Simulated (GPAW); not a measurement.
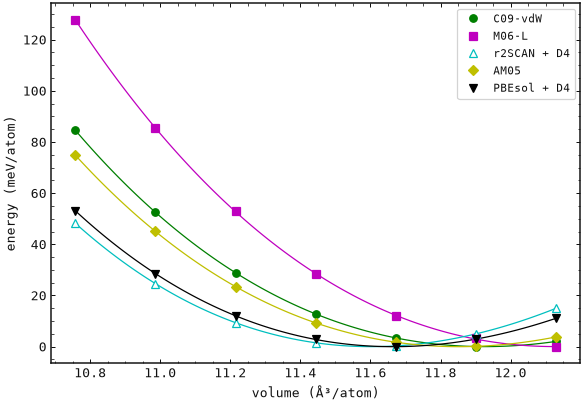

The picture above shows the energy against volume, with one curve for each functional, for GaN (space group F-43m).

Calculation (GPAW 26.7.0): PAW DFT in plane waves, on a grid or in atomic orbitals, no spin polarisation; energies at scaled volumes of the given cell, shape and fractions fixed, counted from the fit's minimum, third-order Birch-Murnaghan fit. All runs: no spin polarisation.

k mesh 10×10×10; occupations Fermi–Dirac; smearing width 0.05 eV; wave cutoff 800 eV.

Settings that differ: C09-vdW: potentials GPAW-PAW-data-sets-(gpaw-data-1.2.1); M06-L: potentials GPAW-PAW-data-sets-(gpaw-data-1.2.1); r2SCAN + D4: potentials GPAW-PAW-data-sets-(gpaw-data-1.2.1); AM05: potentials PAW-data-sets-made-by gpaw-setup-for-the-functional; PBEsol + D4: potentials PAW-data-sets-made-by gpaw-setup-for-the-functional.

The numbers behind the figure:

C09-vdW:
| volume (Å³/atom) | energy (meV/atom) |
| --- | --- |
| 10.76 | 84.70 |
| 10.99 | 52.52 |
| 11.21 | 28.90 |
| 11.44 | 12.80 |
| 11.67 | 3.43 |
| 11.90 | −0.05 |
| 12.13 | 2.07 |

M06-L:
| volume (Å³/atom) | energy (meV/atom) |
| --- | --- |
| 10.76 | 128 |
| 10.99 | 86 |
| 11.21 | 53 |
| 11.44 | 29 |
| 11.67 | 12 |
| 11.90 | 3 |
| 12.13 | 0 |

r2SCAN + D4:
| volume (Å³/atom) | energy (meV/atom) |
| --- | --- |
| 10.76 | 48.32 |
| 10.99 | 24.65 |
| 11.21 | 9.39 |
| 11.44 | 1.53 |
| 11.67 | 0.25 |
| 11.90 | 5.02 |
| 12.13 | 15.02 |

AM05:
| volume (Å³/atom) | energy (meV/atom) |
| --- | --- |
| 10.76 | 74.92 |
| 10.99 | 45.02 |
| 11.21 | 23.49 |
| 11.44 | 9.30 |
| 11.67 | 1.68 |
| 11.90 | 0.17 |
| 12.13 | 3.82 |

PBEsol + D4:
| volume (Å³/atom) | energy (meV/atom) |
| --- | --- |
| 10.76 | 53.14 |
| 10.99 | 28.53 |
| 11.21 | 12.07 |
| 11.44 | 2.82 |
| 11.67 | −0.02 |
| 11.90 | 3.00 |
| 12.13 | 11.16 |

Limits of the calculation: the fit and the printed pressures may not fully agree, or the minimum may lie near the end of the range (M06-L, r2SCAN + D4).

Wall times with 2 atoms in the input: AM05 equation of state, 66 s; C09-vdW equation of state, 66 s; PBEsol+D4 equation of state, 83 s; r2SCAN+D4 equation of state, 3.4 min; M06-L equation of state, 8 min. They ran on one thread of various AMD EPYC and Intel Xeon processors. The times give a sense of scale, and aren't a controlled comparison. The hosts were shared, so the times are rough.
